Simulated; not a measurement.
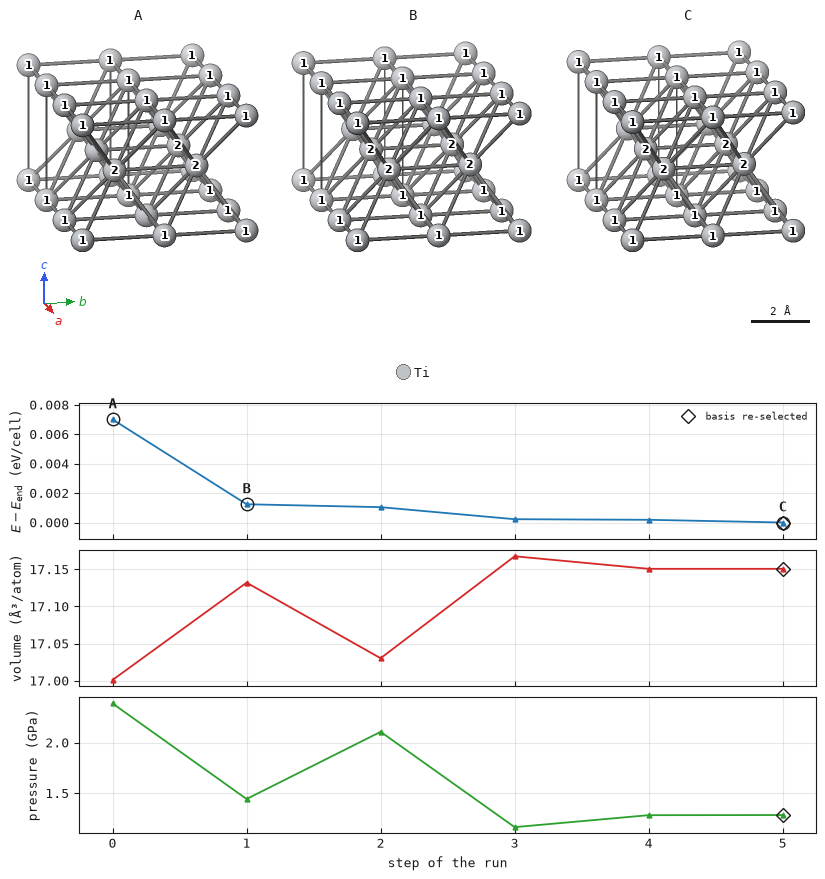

Frames of a relaxation of a crystal of Ti (set up in Immm), marked on the history of the run. Style: ball-and-stick. Shown: the cell of the calculation, repeated 3 × 2 × 1 with one cell outlined, slightly off an axis.

Case: uniaxial strain along a of -4.0 %; b, c and atoms relaxed.

The calculation used DFT r2SCAN, scalar-relativistic, plane waves, PAW.

The input:
```yaml
crystal:
  lattice:
    - [1.97294555, 1.97294555, 0.0]
    - [-2.0757031307, 2.0757031307, 0.0]
    - [0.0, 0.0, 4.1514062614]
  atoms:
    - { symbol: Ti, position: [0.0, 0.0, 0.0] }
    - { symbol: Ti, position: [0.5, 0.5, 0.5] }
basis:
  ecutwfc: 500
kpoints:
  mp_grid: { grid: [18, 18, 12] }
hamiltonian:
  xc: r2scan
scf:
  occupations: { method: gaussian, width: 0.1 }
output:
  forces: true
  stress: true
  eigenvalues: true
relax:
  adjacent_minimum: "off"
  f_tol: 0.008
  max_steps: 40
  cell: { stress_tol: 0.015, fix: [a, angles] }
```

Launched with:
```bash
dft run input.yaml --threads 1 --pin off --max-ram 2560MiB --backend cpu --events-out ev --progress --plain --runs-dir out
```

Describe the path.

No atom moves by more than 0.005 Å relative to the cell. The drawn cell changes as follows: a unchanged at 2.790 Å, b 2.935 → 2.879 Å (−1.9 %), c 4.151 → 4.270 Å (+2.9 %); the volume changes by +0.9 %. Near-neighbour distances that change, for instance: Ti1–Ti1 2.935 → 2.879 Å, Ti1–Ti2 2.900 → 2.929 Å. The space group, which depends on the tolerance, stays Immm (No. 71). After 4 accepted moves (5 points after the start) the energy has fallen by 7.0 meV per cell of the calculation. All forces vanish by symmetry, so only the cell relaxes. Pressure: 2.39 GPa at the start and 1.29 GPa at the end. At 1 point the geometry stayed and the basis and grid were re-selected for the new cell (energy shift of 0.2 meV per cell of the calculation at most each time). Energy changes below include the shifts from bases selected anew. From step 0 to 1: volume +0.8 %, energy −5.8 meV per cell of the calculation. From step 1 to 5: volume +0.1 %, energy −1.2 meV per cell of the calculation.

```json
{"step": "0", "E − E(0), meV/atom": "0.00", "pressure, GPa": "2.39", "volume, Å³/atom": "17.001", "note": ""}
{"step": "1", "E − E(0), meV/atom": "-2.88", "pressure, GPa": "1.44", "volume, Å³/atom": "17.132", "note": ""}
{"step": "2", "E − E(0), meV/atom": "-2.98", "pressure, GPa": "2.11", "volume, Å³/atom": "17.030", "note": ""}
{"step": "3", "E − E(0), meV/atom": "-3.39", "pressure, GPa": "1.17", "volume, Å³/atom": "17.168", "note": ""}
{"step": "4", "E − E(0), meV/atom": "-3.41", "pressure, GPa": "1.28", "volume, Å³/atom": "17.151", "note": ""}
{"step": "5", "E − E(0), meV/atom": "-3.51", "pressure, GPa": "1.29", "volume, Å³/atom": "17.151", "note": "same geometry, new basis"}
```

Time and hardware: the r2SCAN cell relaxation behind this (2 atoms in its input) took 8.3 min of wall time on one thread of Intel Xeon at 2.5 GHz (Skylake/Cascade Lake), with a peak memory of 0.81 GiB. The host was shared, so the time is rough. The program was a development build.
